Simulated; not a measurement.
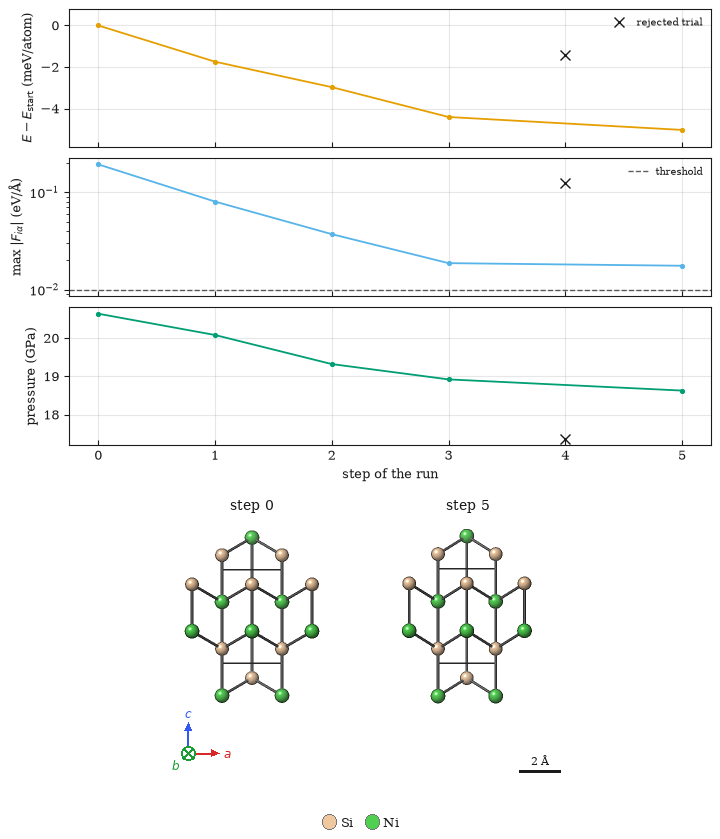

First and last geometry of a relaxation of a crystal of SiNi (set up in Pmmn), with the history of the run. Style: ball-and-stick. Shown: the cell of the calculation, along the b axis.

Case: volume × 0.91, shape and atoms relaxed.

Level of theory: DFT PBE, scalar-relativistic, plane waves, PAW.

Input
```yaml
crystal:
  lattice:
    - [2.9369627963, 0.0, 0.0]
    - [0.0, 3.1677465424, 0.0]
    - [0.0, 0.0, 4.5856587475]
  atoms:
    - { symbol: Si, position: [0.5, 0.5, 0.8439481022] }
    - { symbol: Si, position: [0.0, 0.0, 0.1560518978] }
    - { symbol: Ni, position: [0.5, 0.5, 0.3433149092] }
    - { symbol: Ni, position: [0.0, 0.0, 0.6566850908] }
basis:
  ecutwfc: 420
kpoints:
  mp_grid: { grid: [14, 12, 10] }
hamiltonian:
  xc: pbe
scf:
  occupations: { method: gaussian, width: 0.1 }
output:
  forces: true
  stress: true
  eigenvalues: true
relax:
  adjacent_minimum: "off"
  f_tol: 0.01
  max_steps: 30
  cell: { stress_tol: 0.1, fix: [volume] }
```

Run as
```bash
dft run input.yaml --threads 1 --pin off --max-ram 2560MiB --backend cpu --events-out ev --progress --plain --runs-dir out
```

**Read the history and describe the run.**

The run was cut off at its time limit before it had confirmed the relaxation, so the last structure need not be the relaxed one. After 4 accepted moves (5 points after the start) the energy has fallen by 5.0 meV per atom. Largest force component: 0.19 eV/Å at the start, 0.018 eV/Å at the end. Pressure: 20.64 GPa at the start and 18.63 GPa at the end. The line search rejected the trial step at point 4 of the run, counted from 0. The largest moves relative to the cell, 0.009 Å, are those of Ni3 and Ni4. Ni4 goes along −c. By element the largest moves are Ni 0.009 Å, Si 0.005 Å. The drawn cell changes at constant volume: a 2.937 → 2.823 Å (−3.9 %), b 3.168 → 3.260 Å (+2.9 %), c 4.586 → 4.635 Å (+1.1 %). Near-neighbour distances that change, for instance: Si1–Ni3 2.290 → 2.318 Å, Si1–Ni4 2.324 → 2.330 Å. Among the angles between lasting bonds that change: Ni4–Si1–Ni4 78.4° → 74.6°, Si2–Ni3–Si2 78.4° → 74.6°, Si2–Ni3–Si2 85.9° → 88.8°. The space group stays Pmmn (No. 59). The run took roughly 2.5 core-minutes on a shared host.
